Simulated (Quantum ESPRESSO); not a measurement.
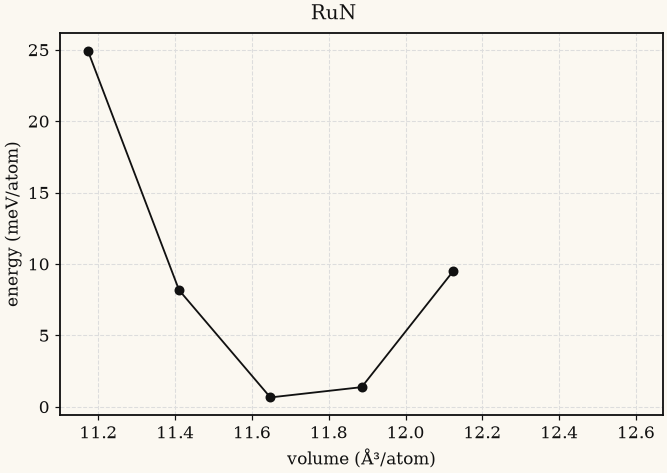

Plotted: energy against volume for RuN, space group F-43m (No. 216).

Cell as given: a = 3.227 Å, b = 3.227 Å, c = 3.227 Å, α = 60.00°, β = 60.00°, γ = 60.00°; 2 atoms.

Calculation (Quantum ESPRESSO 7.5): plane-wave DFT, no spin polarisation; energies at scaled volumes of the given cell, shape and fractions fixed, counted from the fit's minimum, third-order Birch-Murnaghan fit. Level: PBE.

```tsv
setting	value
k mesh	10×10×10
occupations	Fermi–Dirac
smearing width	0.05 eV
potentials	SSSP 1.3 efficiency PBE
wave cutoff	816.3 eV
density cutoff	6531 eV
```

The points at volume 12.36 Å³/atom and 12.60 Å³/atom are left out of the plot. What values does the calculation give there?

```csv
volume (Å³/atom),energy (meV/atom)
12.36,24.11
12.60,44.63
```

Timing: the PBE equation of state behind this (2 atoms in its input) took 1.7 min on one thread of Arm Neoverse V1. The command was `OMP_NUM_THREADS=1 pw.x -in pw.in > pw.out`. The host was shared with other jobs.
